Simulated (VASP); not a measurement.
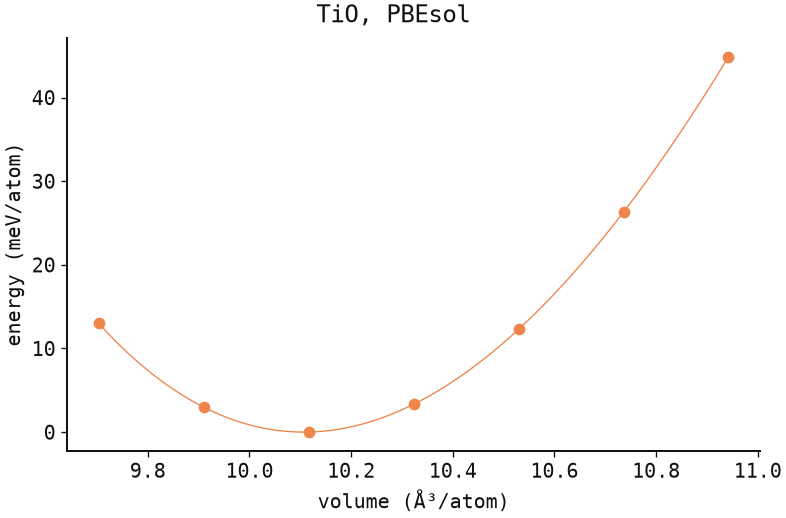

Plotted: energy against volume for TiO, space group P-62m (No. 189).

Structure:
```xyz
6
Lattice="4.9891 0.0000 0.0000 -2.4945 4.3207 0.0000 0.0000 0.0000 2.8733" Properties=species:S:1:pos:R:3 pbc="T T T"
Ti    0.0000    0.0000    0.0000
Ti    0.0000    2.8805    1.4367
Ti    2.4945    1.4402    1.4367
O    -0.9839    1.7043    0.0000
O     1.9679    0.0000    0.0000
O     1.5106    2.6164    0.0000
```

How it was computed, with VASP 6.6.1: plane-wave DFT, no spin polarisation; energies at scaled volumes of the given cell, shape and fractions fixed, counted from the fit's minimum, third-order Birch-Murnaghan fit. Level: PBEsol.

k mesh 6×6×9; occupations Fermi–Dirac; smearing width 0.05 eV; potentials VASP PAW PBE potentials, recommended; wave cutoff 520 eV.

From this curve and the settings, what does the calculation give for the pressure at the same points?

The pressure falls from 10.45 GPa at volume 9.70 Å³/atom to −16.25 GPa at 10.94 Å³/atom, and changes sign near 10.10 Å³/atom.

```
volume (Å³/atom)  pressure (GPa)
            9.70           10.45
            9.91            4.71
           10.12           -0.45
           10.32           -5.06
           10.53           -9.22
           10.74          -12.93
           10.94          -16.25
```

Limits of the calculation: the atomic fractions, and in a volume scan the shape, are frozen while scaling, which makes layered, chain and framework solids too stiff.

Wall-clock times with 6 atoms in the input: PBEsol single point, 41 s; PBEsol equation of state (6 runs), 34 s to 4.8 min each. They ran on 2 MPI ranks of Intel Xeon Platinum 8259CL (Skylake/Cascade Lake). Launch command: `mpirun -np 2 vasp_std > vasp.out`. This isn't a like-for-like benchmark. The hosts were shared with other jobs.
